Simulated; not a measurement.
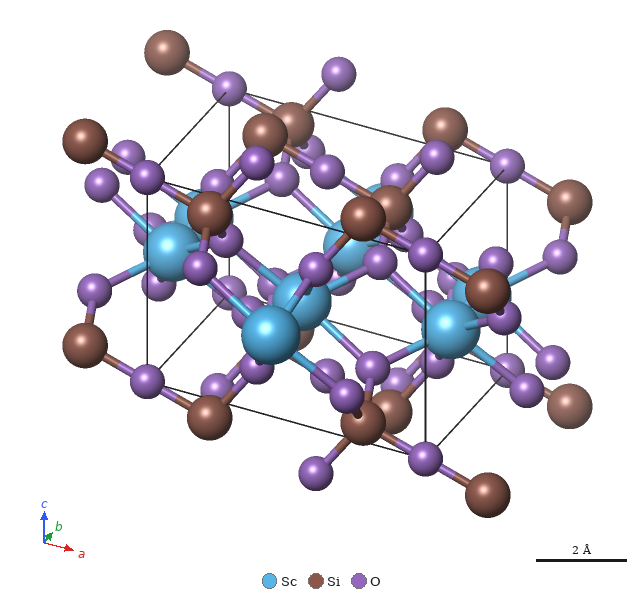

View slightly off an axis, drawn as a ball-and-stick model. The lines enclose the conventional unit cell; boundary atoms appear with their images. Outside the box, the atoms bonded to those within are drawn.

Sc2Si2O7, space group C2/m (No. 12), a = 6.514 Å, b = 8.499 Å, c = 4.688 Å, α = 90.00°, β = 102.80°, γ = 90.00°. The cell started as a structure as deposited in the Crystallography Open Database. Earlier steps of the study may have refined or changed the cell and positions. The program was used for an electronic-structure calculation on it.

This one geometry was computed with an electronic-structure code (DFT, plane waves, PAW) at six levels of theory: PBE0, r2SCAN, PBE, LC-wPBE, HSE06 and dielectric-dependent PBE0 (fraction 1/eps_inf of PBE). It was relaxed beforehand with r2SCAN.

### Which level gives the highest pressure at this volume, and what does that say about its equilibrium volume?

Highest: PBE (4.8 GPa), which points to the largest equilibrium volume. Lowest, with the smallest volume: LC-wPBE (-0.9 GPa) and dielectric-dependent PBE0 (fraction 1/eps_inf of PBE) (-1.2 GPa). Levels within 0.5 GPa of each other can't be told apart.

### How does the band gap change with the level of theory?

PBE: a gap of 4.41 eV, indirect; r2SCAN: a gap of 4.95 eV, indirect; HSE06: a gap of 6.39 eV, indirect; PBE0: a gap of 7.16 eV, indirect; dielectric-dependent PBE0 (fraction 1/eps_inf of PBE): a gap of 7.52 eV, indirect; LC-wPBE: a gap of 12.20 eV, indirect.

### Collect the results in a table.

| level | cutoff (eV) | k-mesh of the run's cell | gap (eV) | pressure (GPa) |
| --- | --- | --- | --- | --- |
| PBE0 | 420 | 4×4×4 | 7.16 | -0.5 |
| r2SCAN | 500 | 6×6×6 | 4.95 | 0.0 |
| PBE | 420 | 6×6×6 | 4.41 | 4.8 |
| LC-wPBE | 420 | 4×4×4 | 12.20 | -0.9 |
| HSE06 | 420 | 4×4×4 | 6.39 | -0.4 |
| dielectric-dependent PBE0 (fraction 1/eps_inf of PBE) | 420 | 4×4×4 | 7.52 | -1.2 |

Gaps are taken on the k-mesh, the band path or extra points of each run.

Timing: 6 timed runs behind this (inputs of 11 atoms) took 11 s to 3.1 min of wall time each (median 1.9 min), on 4 threads of Arm Neoverse V1. Of these: PBE band structure, 11 s; r2SCAN single point, 20 s; LC-wPBE single point, 90 s; HSE06 single point, 2.3 min; PBE0 single point, 2.4 min. Launch command: `dft run input.yaml --threads 4 --pin off --max-ram 7372MiB --backend cpu --events-out ev --progress --plain --runs-dir out`. The times give a sense of scale, and aren't a controlled comparison. The hosts were shared, so the times are rough. The program was a development build.
